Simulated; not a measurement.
Consider Mo.

Input

```
crystal:
  lattice:
    - [-1.5646534271, 1.5646534271, 1.5646534271]
    - [1.5646534271, -1.5646534271, 1.5646534271]
    - [3.1293068543, 3.1293068543, 0.0]
  atoms:
    - { symbol: Mo, position: [-0.0423680156, 0.0423680156, 0.0] }
    - { symbol: Mo, position: [0.5423680156, 0.4576319844, 0.5] }
basis:
  ecutwfc: 420
kpoints:
  mp_grid: { grid: [24, 24, 14] }
hamiltonian:
  xc: pbesol
scf:
  occupations: { method: gaussian, width: 0.15 }
output:
  forces: true
  stress: true
  eigenvalues: true
  write_density: true
  write_potential: true
  elf: true
  volumetric_format: npy
```

Command:

```sh
dft run input.yaml --threads 2 --pin off --max-ram 5120MiB --backend cpu --events-out ev --progress --plain --runs-dir out
```

Below, planes, directions and counts refer to the conventional cell (a = 3.13 Å, b = 4.43 Å, c = 4.43 Å, α = 90.00°, β = 90.00°, γ = 90.00°).

Space group Cmcm; not relaxed (largest force 1.7 eV/Å); computed pressure about 2 GPa in this cell; computed without spin polarisation.

The calculation used an electronic-structure code, DFT PBEsol, scalar-relativistic, plane waves, PAW.

### What can the converged valence pseudo-density and electron localisation function tell about the bonding?

Mo–Mo (2.74 Å): ρ is about 0.37 e/Å³ halfway; the ELF is about 0.30 at the midpoint; no localised pair shows between them.

### Does the calculation make it a metal, or give it a gap?

It has no gap at the Fermi level in this calculation.

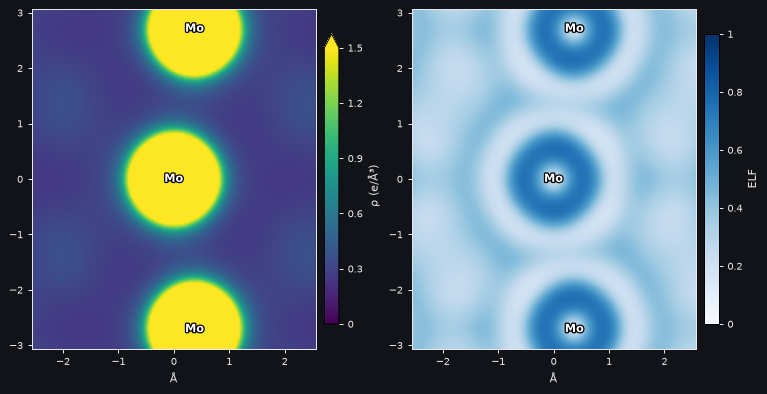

Computed valence pseudo-density and electron localisation function on the (101) plane of the conventional cell, in this order. 

In a PAW calculation such maps are meaningful between the atoms, not at the nuclei.

Cost: the PBEsol single point behind this (2 atoms in its input) took 24 s (wall time) on 2 threads of Arm Neoverse V1, with a peak memory of 0.76 GiB. The host was shared, so the time is rough. The program was a development build.
